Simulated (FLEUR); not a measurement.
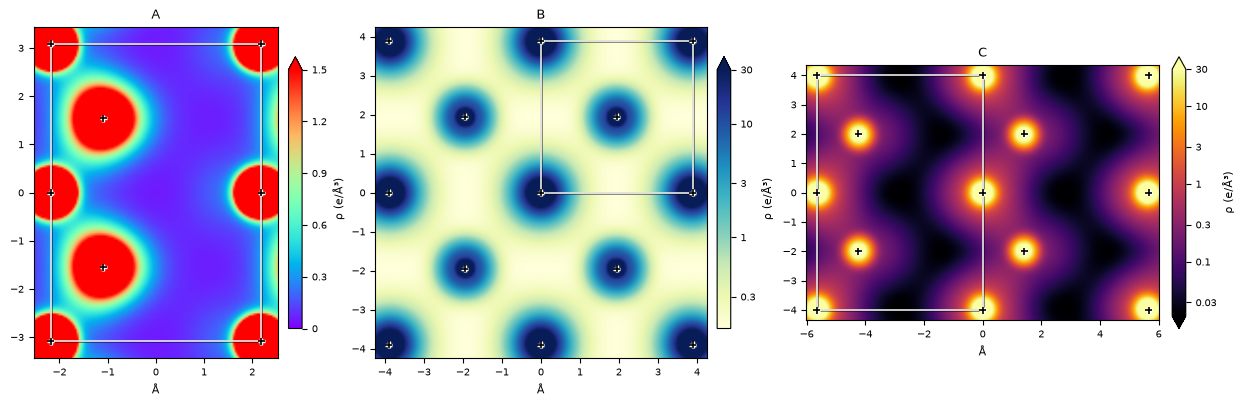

The total electron density of 3 systems, each on a plane through atoms (crosses mark nuclei in the plane).

All numbers below come from FLEUR, Kohn-Sham DFT of a periodic cell, PBEsol, all-electron.

System 1: TiPt3, the (001) plane of the conventional cell. Space group Pm-3m.

```cif
data_structure
_symmetry_space_group_name_H-M 'P 1'
_symmetry_Int_Tables_number 1
_cell_length_a 3.8970
_cell_length_b 3.8970
_cell_length_c 3.8970
_cell_angle_alpha 90.000
_cell_angle_beta 90.000
_cell_angle_gamma 90.000
_cell_volume 59.18
loop_
_atom_site_label
_atom_site_type_symbol
_atom_site_fract_x
_atom_site_fract_y
_atom_site_fract_z
_atom_site_occupancy
Pt1 Pt 0.50000 0.50000 0.00000 1
Pt2 Pt 0.50000 0.00000 0.50000 1
Pt3 Pt 0.00000 0.50000 0.50000 1
Ti1 Ti 0.00000 0.00000 0.00000 1
```

System 2: AlN, the (011) plane of the conventional cell. Space group F-43m; a cell that goes back to a database of computed crystals (as listed there, or changed since), not necessarily the ambient phase.

```yaml
crystal:
  lattice:
    - [4.36799, 0.00000, 0.00000]
    - [0.00000, 0.00000, -4.36799]
    - [0.00000, 4.36799, 0.00000]
  atoms:
    - { symbol: Al, position: [0.50000, 0.50000, 0.00000] }
    - { symbol: Al, position: [0.00000, 0.50000, 0.50000] }
    - { symbol: Al, position: [0.00000, 0.00000, 0.00000] }
    - { symbol: Al, position: [0.50000, 0.00000, 0.50000] }
    - { symbol: N, position: [0.25000, 0.75000, 0.25000] }
    - { symbol: N, position: [0.75000, 0.75000, 0.75000] }
    - { symbol: N, position: [0.75000, 0.25000, 0.25000] }
    - { symbol: N, position: [0.25000, 0.25000, 0.75000] }
```

System 3: AlAs, the (011) plane of the conventional cell. Space group F-43m.

```
As Al
1.0
     5.66080    0.00000    0.00000
     0.00000    0.00000   -5.66080
     0.00000    5.66080    0.00000
As Al
4 4
Direct
  0.75000 0.75000 0.25000
  0.25000 0.75000 0.75000
  0.25000 0.25000 0.25000
  0.75000 0.25000 0.75000
  0.50000 0.50000 0.00000
  0.00000 0.50000 0.50000
  0.00000 0.00000 0.00000
  0.50000 0.00000 0.50000
```

Question: Match each panel to its system.

Answer: Panel A is system 2, AlN: the plane holds Al and N. Al–N (1.89 Å): ρ at the midpoint is about 0.7 e/Å³. Panel B is system 1, TiPt3: the plane holds Pt and Ti. Ti–Pt (2.76 Å): ρ at the midpoint is about 0.32 e/Å³, with its minimum of 0.28 e/Å³ about 1.2 Å from Ti. Panel C is system 3, AlAs: the plane holds As and Al. Al–As (2.45 Å): ρ at the midpoint is about 0.48 e/Å³.

Run times: 3 timed runs behind this (PBEsol single point; inputs of 2 to 4 atoms) needed 98 s to 7.5 min of wall time each, on one thread of various Arm Neoverse and Intel Xeon processors. Launch command: `inpgen -f crystal.txt -profile fastHighL; fleur_MPI`. The hosts were shared, so the times are rough.
